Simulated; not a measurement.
System: rocksalt CaS, space group Fm-3m (No. 225), 2 atoms in the primitive cell.

```xyz
2
Lattice="0.0000 2.8430 2.8430 2.8430 0.0000 2.8430 2.8430 2.8430 0.0000" Properties=species:S:1:pos:R:3 pbc="T T T"
Ca    0.0000    0.0000    0.0000
S     2.8430    2.8430    2.8430
```

Computed with an electronic-structure code: PBEsol, all-electron LAPW, inner shells corrected to Dirac's equation, no spin polarisation, no spin-orbit coupling, 8×8×8 k mesh, Fermi-Dirac smearing of 0.05 eV.

What does the calculation give for the electronic structure? The path is Γ–X–W–K–Γ–L–U–W.

The material is gapped. The gap along this path is 2.23 eV and indirect, from the valence-band top at Γ to the conduction-band bottom at X; the smallest direct gap is 3.05 eV, at X. Three bands meet at the valence-band top at Γ: it is triply degenerate (spin aside). The direct gaps are 4.62 eV at U, 3.05 eV at X and 4.62 eV at K.

LDA, GGA and most meta-GGA functionals understate gaps.

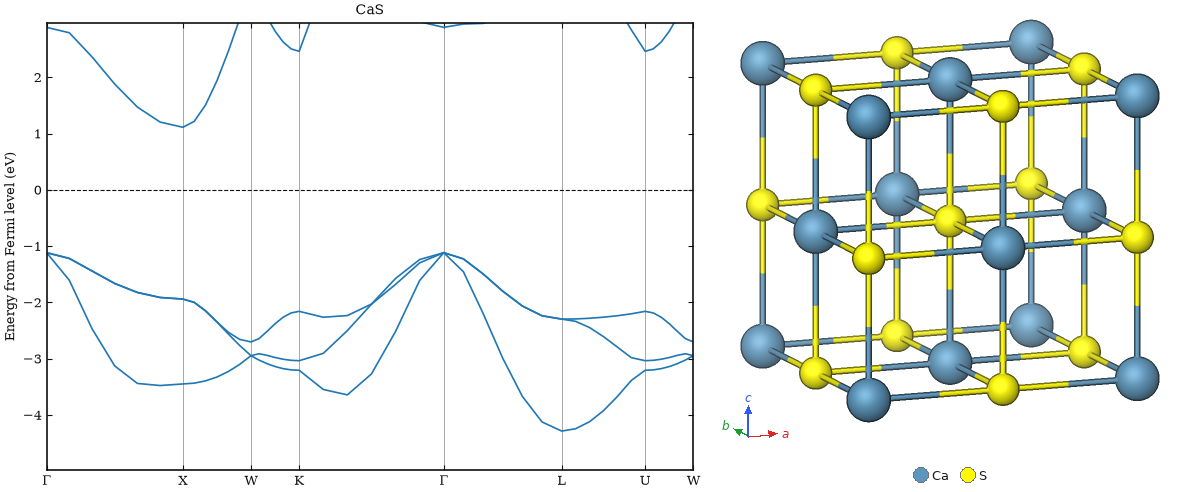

Band structure, beside the structure. Energies are counted from the Fermi level. The path runs straight from each named point to the next. The path has few k points, so lines between them are rough.

Run time: the PBEsol band structure behind this (2 atoms in its input) took 3 s (wall time) on one thread of Intel Xeon 6975P-C (Granite Rapids), with a peak memory of 0.27 GiB. Launch command: `dft run input.yaml --threads 1 --pin off --max-ram 3072MiB --backend cpu --events-out ev --progress --plain --runs-dir out`. The host was shared, and the program was a development build.
